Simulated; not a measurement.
# Geometry relaxation, with input and output: ZnSe (part 2 of 2)

Continued. System: ZnSe (R3m, 2 atoms in the cell). Method: DFT PBE, scalar-relativistic, plane waves, PAW, no spin polarisation; cutoff 420 eV, 9×9×11 k-mesh, Gaussian smearing of 0.02 eV. The structure derives from an entry of the Crystallography Open Database. It belongs to a series of runs on one base structure; here: film's bulk on the substrate's plane, third vector and atoms relaxed.

Geometry of the input (Å; fractional positions):
```
4.2144  0.0000  0.0000
-2.1072  3.6498  0.0000
2.1072  -1.2166  3.1578
Zn 0.0000  0.0000  0.0000
Se 0.7500  0.2500  0.7500
```

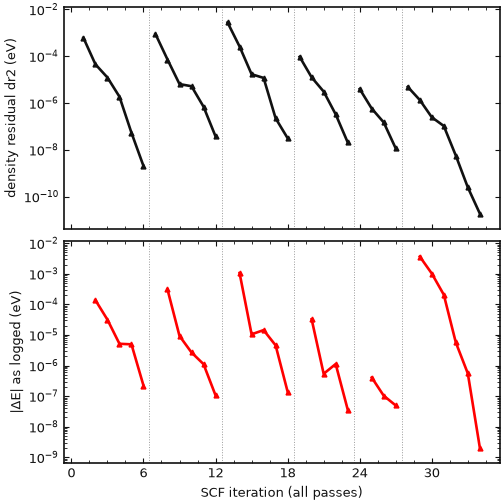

**Figure 1.** Convergence of the self-consistent field: density residual dr2 and size of the energy change against the SCF iteration. The dotted lines part the SCF passes of the relaxation: geometry steps, rejected trials and re-solves on a re-selected basis. The 6 passes take 4 to 7 iterations each, 34 in all.

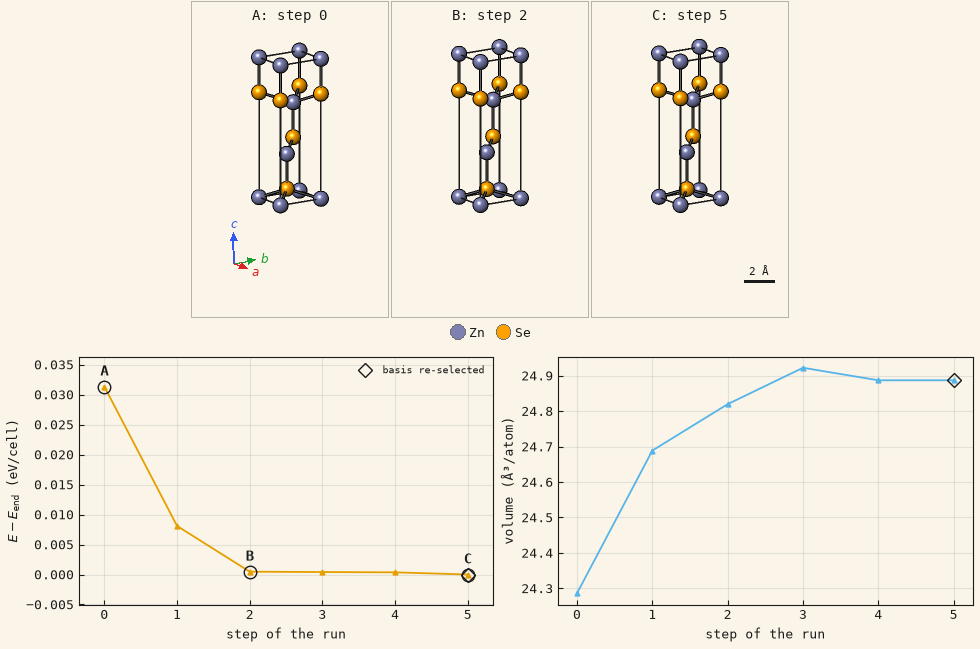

**Figure 2.** Frames of the relaxation (ball-and-stick view of the cell 3 times as large as that of the calculation, set on its symmetry axes, seen slightly off an axis) above the curves, on which the letters mark them (the first geometry is step 0 here and step 1 in the log).

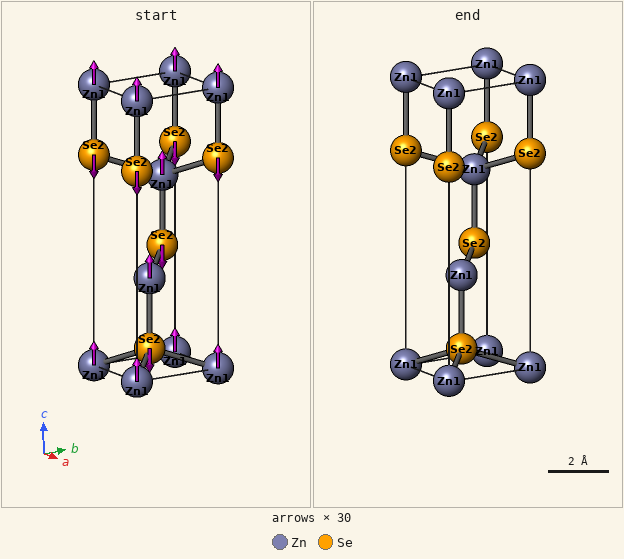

**Figure 3.** Before (left) and after (right) the relaxation, at one scale (ball-and-stick view of the cell 3 times as large as that of the calculation, set on its symmetry axes, seen slightly off an axis). The pink arrows give the displacements (without the part carried along by the change of the cell), magnified 30 times. The largest moves relative to the cell, 0.028 Å, are those of Zn1 and Se2. Largest moves by element: Se 0.028 Å, Zn 0.028 Å. The volume changes by +2.5 %, with a = b stay at 4.214 Å, c 9.473 → 9.708 Å (+2.5 %). Among the contacts that change: Zn1–Se2 2.368 → 2.483 Å. The space group stays R3m (No. 160). After 4 geometry steps the energy has fallen by 31.0 meV per cell of the calculation. The largest force component goes from 0.56 to under 0.0001 eV/Å. The pressure goes from −0.90 to −2.71 GPa. A last SCF at the same geometry on a re-selected plane-wave basis shifts the energy by −0.4 meV per cell of the calculation. (Atoms are counted from 1 in the order of the input.)

```
basis re-selected at this cell: Δ(F+E_penalty+E_count) = -3.590e-4 eV, ΔP = -0.001 GPa vs the last step (what re-selecting the basis moved, of the pressure what is left beyond the Pulay correction that the steps carried, after the strain that the cell walked since its last selection, with what the two solves' SCF thresholds leave and, on support functions, any second-order correction that the steps lacked; it is no measure of the basis error at this ecutwfc). The dense FFT grid was sized anew with the basis: this SCF ran on 30×30×30 points, the steps before it on 30×30×27, so part of this shift can come from that change (see relax.cell in the input reference). This SCF's stress stands 7.40e-3 GPa from its target on what of the cell is left free (relax.cell.stress_tol is 1.00e-1 GPa) and its largest allowed force component is 7.81e-5 eV/Å (relax.f_tol is 1.00e-2 eV/Å): within both
SCF converged after 7 iterations
Free energy (F): -8789.486629 eV
Harris-Foulkes:  -8789.486629 eV  (|F-HF|=9.28e-11)
Internal energy: -8789.486629 eV  (E = F + TS)
E sigma→0 (E₀):  -8789.486629 eV
Fermi energy:    6.143945 eV
--- Per-component energies (eV) ---
  E_band       = -407.604983
  E_kinetic    = 248.122497
  E_local      = -4523.264899  (includes V_loc(G=0)·N_el)
  E_nonlocal   = 19.244728
  E_hartree    = 2088.539946
  E_xc         = -240.269869
  E_vxc        = -148.632097  (∫ρ·V_xc dr)
  E_paw        = -3740.453921  (= ΣΔE_a)
  E_vpaw       = -180.154342  (= ΣTr[D̂ρ^β])
  E_aug_tail   = -0.000938  (compensation charges beyond the density's cutoff)
  E_ewald      = -2641.404173
  E_smearing   = -0.000000  (= −TS)
  E_closure    = 0.000000  (closes the sum)
  Σ components = -8789.486629   (vs F -8789.486629, Δ=0.00e0)
--- Forces (eV/Å), atoms counted from 1 ---
  atom   1  Zn     0.00000075    -0.00000043     0.00007913
  atom   2  Se    -0.00000075     0.00000043    -0.00007698
  max |Σ_I F_I| component: 2.15e-6 eV/Å
--- Stress (GPa, compression-positive) ---
       -4.055486       0.000040       0.000009
        0.000040      -4.055440      -0.000005
        0.000009      -0.000005      -0.007404
  P = ⅓ Tr σ = -2.7061 GPa (-27.061 kbar)
--- Band table (eV; the first three rows and the last of 250) ---
  k-point 0: bands = ["-41.0693", "-41.0693", "-41.0585", "-41.0585", "-41.0583", "-7.1127", "-0.6476", "-0.6476", "-0.6416", "-0.3540", "-0.3540", "5.5298", "5.5298", "5.7461", "6.5418", "11.2281", "11.2282", "11.9608"]
  k-point 1: bands = ["-41.0693", "-41.0693", "-41.0584", "-41.0584", "-41.0583", "-7.0615", "-0.6396", "-0.6396", "-0.6377", "-0.3550", "-0.3550", "4.9236", "5.4462", "5.4462", "7.2205", "11.3743", "11.3744", "11.7166"]
  k-point 2: bands = ["-41.0693", "-41.0693", "-41.0584", "-41.0584", "-41.0583", "-6.9188", "-0.6193", "-0.6193", "-0.6169", "-0.3562", "-0.3562", "3.7848", "5.2397", "5.2397", "7.8035", "11.6764", "11.6841", "11.6841"]
  k-point 249: bands = ["-41.0694", "-41.0692", "-41.0585", "-41.0583", "-41.0582", "-6.2424", "-0.5734", "-0.4546", "-0.4417", "-0.3184", "-0.1935", "1.2669", "3.6113", "3.7198", "8.6624", "9.6267", "14.9431", "15.8045"]
--- Relaxed structure (5 steps of the walk, 5 accepted, 1 SCFs on fresh bases) ---
  F+E_penalty+E_count = -8789.48662868 eV   max|allowed force component| = 7.805e-5 eV/Å   (the final SCF, on the basis selected at the relaxed cell)
  cell:  # Å, volume = 49.7738 Å³
    - [4.214404788878173, 3.540366831629112e-11, 9.76854520991524e-6]
    - [-2.107202394458426, 3.6497816089881274, -9.768537068438186e-6]
    - [2.1072097139301555, -1.2165980955645437, 3.235928752906096]
  atoms:
    - { symbol: Zn, position: [0.0028900385322349178, -0.0028900385322349165, -0.00866950247214777] }
    - { symbol: Se, position: [0.7471099614677651, 0.2528900385322349, 0.7586695024721477] }
```

Trajectory as extended XYZ (Å, eV, eV/Å), 6 frames, from step=1 to step=6
```
2
Lattice="4.2144 0.0000 0.0000 -2.1072 3.6498 0.0000 2.1072 -1.2166 3.1578" Properties=species:S:1:pos:R:3:forces:R:3 step=1 energy=-8789.45529 pressure_GPa=-0.90
Zn    0.0000    0.0000    0.0000    0.0000   0.0000  -0.5591
Se    4.2144    0.0000    2.3684    0.0000   0.0000   0.5591
2
Lattice="4.2144 0.0000 0.0000 -2.1072 3.6498 -0.0000 2.1072 -1.2166 3.2102" Properties=species:S:1:pos:R:3:forces:R:3 step=2 energy=-8789.47853 pressure_GPa=-2.06
Zn    0.0000    0.0000   -0.0074    0.0000   0.0000  -0.2820
Se    4.2144    0.0000    2.4150    0.0000   0.0000   0.2820
2
Lattice="4.2144 0.0000 0.0000 -2.1072 3.6498 -0.0000 2.1072 -1.2166 3.2272" Properties=species:S:1:pos:R:3:forces:R:3 step=3 energy=-8789.48616 pressure_GPa=-2.60
Zn    0.0000    0.0000   -0.0321    0.0000   0.0000   0.0225
Se    4.2144    0.0000    2.4525    0.0000   0.0000  -0.0225
2
Lattice="4.2144 0.0000 0.0000 -2.1072 3.6498 -0.0000 2.1072 -1.2166 3.2405" Properties=species:S:1:pos:R:3:forces:R:3 step=4 energy=-8789.48622 pressure_GPa=-2.77
Zn    0.0000    0.0000   -0.0274    0.0000   0.0000   0.0014
Se    4.2144    0.0000    2.4577    0.0000   0.0000  -0.0014
2
Lattice="4.2144 0.0000 0.0000 -2.1072 3.6498 -0.0000 2.1072 -1.2166 3.2359" Properties=species:S:1:pos:R:3:forces:R:3 step=5 energy=-8789.48627 pressure_GPa=-2.70
Zn    0.0000    0.0000   -0.0281    0.0000   0.0000   0.0000
Se    4.2144    0.0000    2.4550    0.0000   0.0000   0.0000
2
Lattice="4.2144 0.0000 0.0000 -2.1072 3.6498 -0.0000 2.1072 -1.2166 3.2359" Properties=species:S:1:pos:R:3:forces:R:3 step=6 energy=-8789.48663 pressure_GPa=-2.71
Zn    0.0000    0.0000   -0.0281    0.0000   0.0000   0.0001
Se    4.2144    0.0000    2.4550    0.0000   0.0000  -0.0001
```

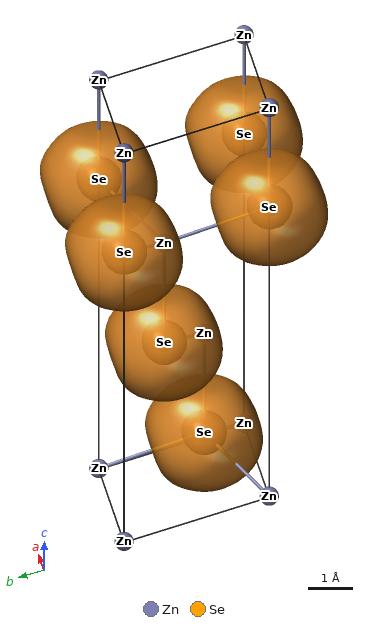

**Figure 4.** Isosurface of the ELF at 0.6 (orange), seen at an oblique angle. Core shells and regions of very low density are left out. Sticks mark near contacts. The outline is the cell set on symmetry axes. Values along the shortest contacts: Zn–Se (2.48 Å): the ELF is about 0.60 at the midpoint. Zn–Se (2.55 Å): the ELF is about 0.60 at the midpoint. Core electrons are frozen (PAW), so the fields are smoothed inside the atomic spheres.

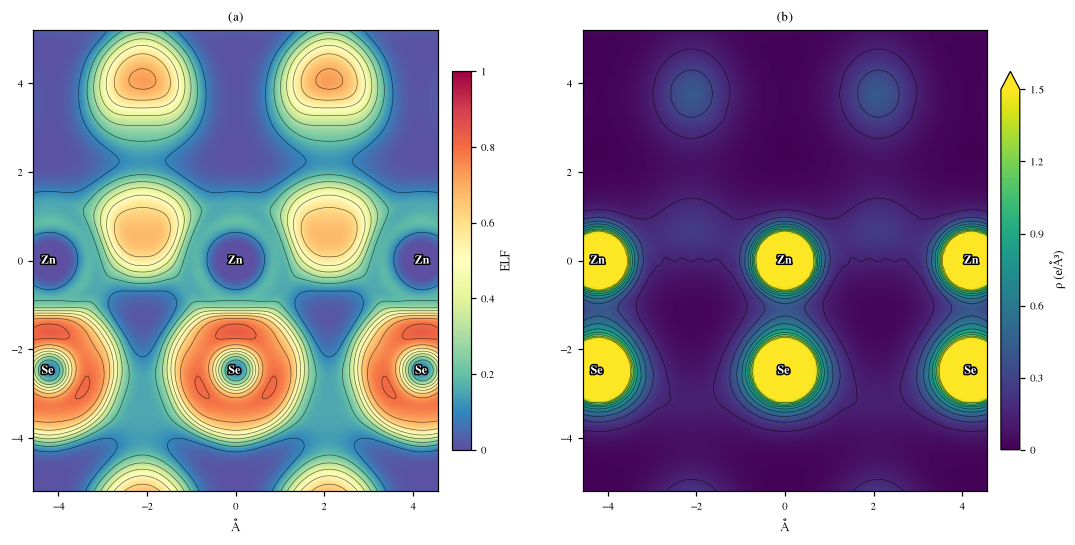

**Figure 5.** (a) ELF; (b) valence pseudo-density on the (100) plane of the conventional cell. Zn–Se (2.48 Å): the density is about 0.45 e/Å³ at the midpoint; the ELF is about 0.60 at the midpoint. Away from the nuclei the density in this plane falls to 0.009 e/Å³ at its lowest.

Summary

```tsv
quantity	value
outcome	converged
space group (tolerance 0.01 Å)	R3m (160)
electrons treated	28
free energy	−8789.4866 eV
Fermi energy	6.144 eV
gap on the k-point mesh	0.80 eV
pressure	−2.71 GPa
final volume	49.77 Å³
largest force (length of the vector) at the end	under 0.001 eV/Å
final cell	a = 4.214 Å, b = 4.214 Å, c = 4.049 Å, α = 121.36°, β = 58.64°, γ = 120.00°
wall time	48 s
peak memory	0.61 GiB
```

Remarks

Warnings of the run: the k-point mesh lowers the symmetry that the run can use.

Hardware used: one thread of AMD EPYC 9R45 (Zen 5). The host was shared with other jobs. The program was a development build.
